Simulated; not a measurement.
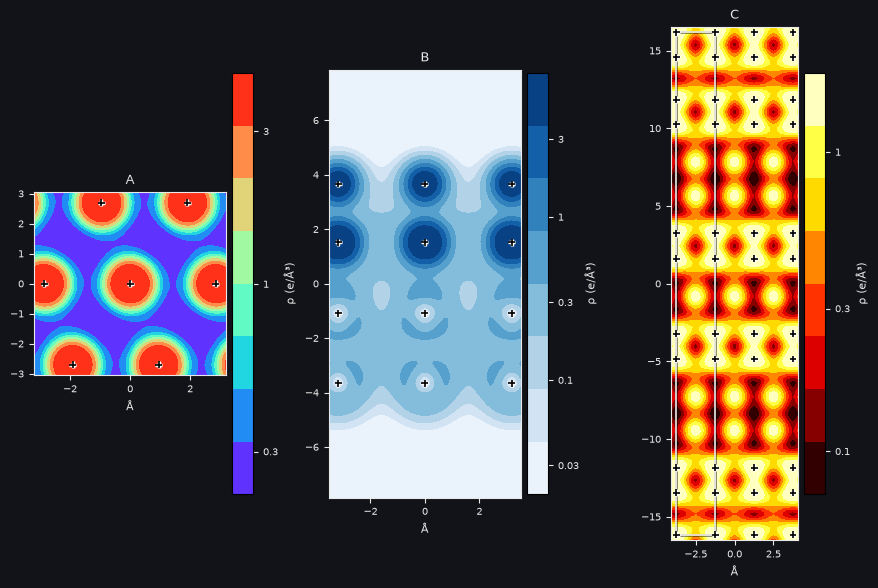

The valence charge density (pseudo) of 3 systems, each on a plane through atoms (crosses mark nuclei in the plane).

Level of theory: DFT PBEsol, scalar-relativistic, plane waves, PAW.

System 1: C, the (100) plane of the conventional cell. Space group R-3m; changed on purpose from its base cell (strain +0.0450 x Voigt [0, 0, 1, 0, 0, 0], atoms carried along); computed pressure about −17 GPa in this cell.

```yaml
crystal:
  lattice:
    - [2.50685, 0.00000, 0.00000]
    - [-1.25342, 2.17099, 0.00000]
    - [0.00000, 0.00000, 32.34247]
  atoms:
    - { symbol: C, position: [0.00000, 0.00000, 0.02482] }
    - { symbol: C, position: [0.66667, 0.33333, 0.35815] }
    - { symbol: C, position: [0.33333, 0.66667, 0.69149] }
    - { symbol: C, position: [0.66667, 0.33333, 0.30851] }
    - { symbol: C, position: [0.33333, 0.66667, 0.64185] }
    - { symbol: C, position: [0.00000, 0.00000, 0.97518] }
    - { symbol: C, position: [0.00000, 0.00000, 0.10869] }
    - { symbol: C, position: [0.66667, 0.33333, 0.44202] }
    - { symbol: C, position: [0.33333, 0.66667, 0.77536] }
    - { symbol: C, position: [0.66667, 0.33333, 0.22464] }
    - { symbol: C, position: [0.33333, 0.66667, 0.55798] }
    - { symbol: C, position: [0.00000, 0.00000, 0.89131] }
    - { symbol: C, position: [0.00000, 0.00000, 0.15837] }
    - { symbol: C, position: [0.66667, 0.33333, 0.49170] }
    - { symbol: C, position: [0.33333, 0.66667, 0.82503] }
    - { symbol: C, position: [0.66667, 0.33333, 0.17497] }
    - { symbol: C, position: [0.33333, 0.66667, 0.50830] }
    - { symbol: C, position: [0.00000, 0.00000, 0.84163] }
    - { symbol: C, position: [0.33333, 0.66667, 0.04153] }
    - { symbol: C, position: [0.00000, 0.00000, 0.37486] }
    - { symbol: C, position: [0.66667, 0.33333, 0.70820] }
    - { symbol: C, position: [0.33333, 0.66667, 0.29180] }
    - { symbol: C, position: [0.00000, 0.00000, 0.62514] }
    - { symbol: C, position: [0.66667, 0.33333, 0.95847] }
    - { symbol: C, position: [0.33333, 0.66667, 0.09199] }
    - { symbol: C, position: [0.00000, 0.00000, 0.42532] }
    - { symbol: C, position: [0.66667, 0.33333, 0.75865] }
    - { symbol: C, position: [0.33333, 0.66667, 0.24135] }
    - { symbol: C, position: [0.00000, 0.00000, 0.57468] }
    - { symbol: C, position: [0.66667, 0.33333, 0.90801] }
```

System 2: Si$_{4}$Mo$_{2}$O (slab), the (100) plane of the calculation cell, a cut from vacuum to vacuum. Relaxed with some atoms held in place (force components of up to 0.7 eV/Å remain on those); computed without spin polarisation.

```xyz
7
Lattice="3.1901 0.0000 0.0000 0.0000 3.1901 0.0000 0.0000 0.0000 25.4908" Properties=species:S:1:pos:R:3 pbc="T T T"
Si    0.0000    0.0000    8.4999
Mo    1.5950    1.5950    9.7900
Si    0.0000    0.0000   11.0801
Si    1.5950    1.5950   12.4061
Mo    0.0000    0.0000   13.6740
Si    1.5950    1.5950   15.1698
O     0.0000    0.0000   15.8227
```

System 3: Ta, the (100) plane of the calculation cell. Space group Im-3m; computed pressure about −4 GPa in this cell.

```
CELL_PARAMETERS angstrom
-3.30256 -3.30256 3.30256
-3.30256 3.30256 -3.30256
3.30256 -3.30256 -3.30256
ATOMIC_POSITIONS crystal
Ta 0.50000 0.50000 0.50000
Ta 0.00000 0.50000 0.50000
Ta 0.50000 0.00000 0.50000
Ta 0.00000 0.00000 0.50000
Ta 0.50000 0.50000 0.00000
Ta 0.00000 0.50000 0.00000
Ta 0.50000 0.00000 0.00000
Ta 0.00000 0.00000 0.00000
```

**Match each panel to its system.**

Panel A is system 3, Ta: the plane holds Ta. Ta–Ta (2.86 Å): the density is about 0.31 e/Å³ at the midpoint. Panel B is system 2, Si$_{4}$Mo$_{2}$O: the plane holds Si, Mo and O. Mo–O (2.15 Å): ρ is about 0.61 e/Å³ halfway. Panel C is system 1, C: the plane holds C. C–C (1.61 Å): ρ at the midpoint is about 1.4 e/Å³.

Wall-clock times: PBEsol single point (2 runs, 8 to 10 atoms), 23 to 24 s each on 2 threads; PBEsol relaxation (7 atoms), 1.8 min on one thread. They ran on Intel Xeon at 2.7 GHz. Launch command of the longest: `dft run input.yaml --threads 1 --pin off --max-ram 2560MiB --backend cpu --events-out ev --progress --plain --runs-dir out`. This isn't a like-for-like benchmark. The hosts were shared with other jobs. The program was a development build.
